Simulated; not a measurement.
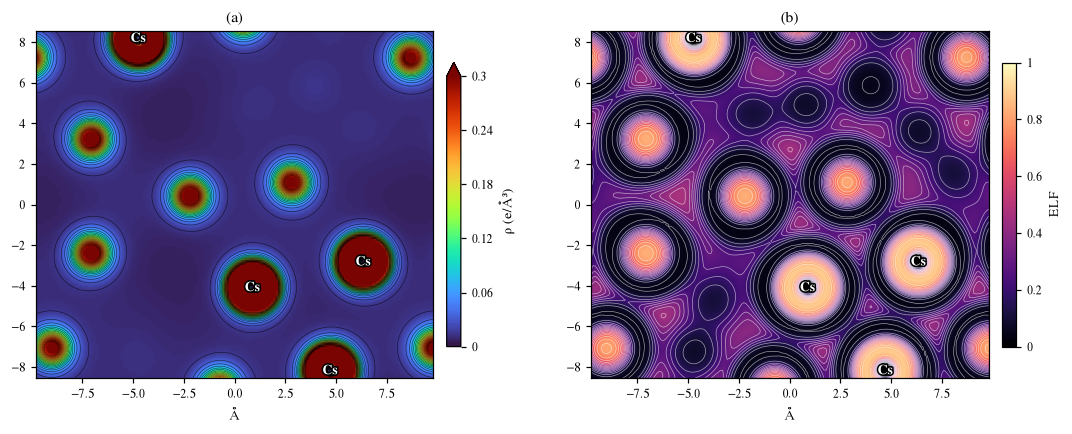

*Cs. (a) valence charge density (pseudo); (b) electron localisation function on the (111) plane of the conventional cell.*

Space group P4₁32; a cell that goes back to a database of computed crystals (as listed there, or changed since), not necessarily the ambient phase; started from the database_213 prototype, which need not be the ambient phase.

Level of theory: DFT PBE, scalar-relativistic, plane waves, PAW.

The density is the valence pseudo-density of a PAW calculation; it isn't the true density close to the nuclei.

What do the fields say about this system?

Answer. The section cuts through Cs sites. Cs–Cs (5.60 Å): ρ is about 0.01 e/Å³ halfway; the ELF is about 0.15 at the midpoint: no localised pair shows between them. Between the atoms the lowest density in this plane is 0.006 e/Å³. The features right at Cs lie inside the PAW spheres, where the map follows smoothed inner orbitals and isn't to be read closely.

Metal or insulator at this level of theory?

Answer. It is metallic or semimetallic at this level of theory: no gap opens.

Timing: the PBE cell relaxation behind this (20 atoms in its input) took 68 min of wall time on one thread of Arm Neoverse V2, with a peak memory of 2.5 GiB. The command was `dft run input.yaml --threads 1 --pin off --max-ram 2560MiB --backend cpu --events-out ev --progress --plain --runs-dir out`. The host was shared, and the program was a development build.
